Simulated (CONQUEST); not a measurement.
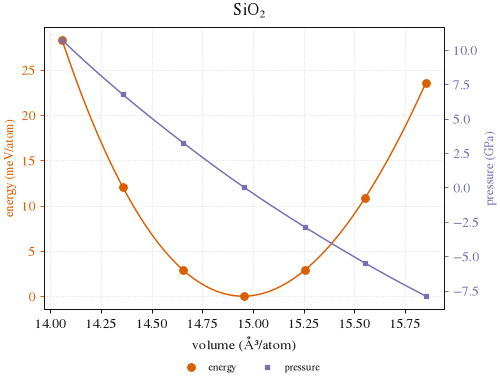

The plot gives the computed energy and pressure against volume for SiO₂, space group I-42d (No. 122).

The given structure:
```cif
data_structure
_symmetry_space_group_name_H-M 'P 1'
_symmetry_Int_Tables_number 1
_cell_length_a 4.9546
_cell_length_b 4.9546
_cell_length_c 7.3113
_cell_angle_alpha 90.000
_cell_angle_beta 90.000
_cell_angle_gamma 90.000
_cell_volume 179.48
loop_
_atom_site_label
_atom_site_type_symbol
_atom_site_fract_x
_atom_site_fract_y
_atom_site_fract_z
_atom_site_occupancy
Si1 Si 0.00000 0.50000 0.25000 1
Si2 Si 0.50000 0.00000 0.75000 1
Si3 Si 0.00000 0.00000 0.00000 1
Si4 Si 0.50000 0.50000 0.50000 1
O1 O 0.40321 0.25000 0.62500 1
O2 O 0.90321 0.75000 0.12500 1
O3 O 0.25000 0.90321 0.87500 1
O4 O 0.75000 0.40321 0.37500 1
O5 O 0.25000 0.59679 0.37500 1
O6 O 0.75000 0.09679 0.87500 1
O7 O 0.09679 0.25000 0.12500 1
O8 O 0.59679 0.75000 0.62500 1
```

Computed with CONQUEST 1.3: DFT in numerical atomic orbitals with pseudopotentials, no spin polarisation; energies at scaled volumes of the given cell, shape and fractions fixed, counted from the fit's minimum, third-order Birch-Murnaghan fit. Level: LDA-VWN.

k mesh 3×3×2; occupations Fermi–Dirac; smearing width 0.1 eV; potentials PseudoDojo NC LDA; program settings basis DZP, grid points 60,60,80.

What equilibrium volume and bulk modulus follow from the curve?

A third-order Birch–Murnaghan fit gives V0 = 14.95 Å³/atom, B0 = 153 GPa and B′ = 4.1.

Read off the course of the pressure.

It falls from 10.70 GPa at volume 14.06 Å³/atom to −7.91 GPa at 15.85 Å³/atom, and changes sign near 14.96 Å³/atom.

Limits of the calculation: coarse k mesh; output prints bohr positions as angstrom; the atomic fractions, and in a volume scan the shape, are frozen while scaling, which makes layered, chain and framework solids too stiff.

The LDA-VWN equation of state behind this needed 9.8 min (wall time) on one thread of Intel Xeon Platinum 8259CL (Skylake/Cascade Lake). The host was shared, so the time is rough.
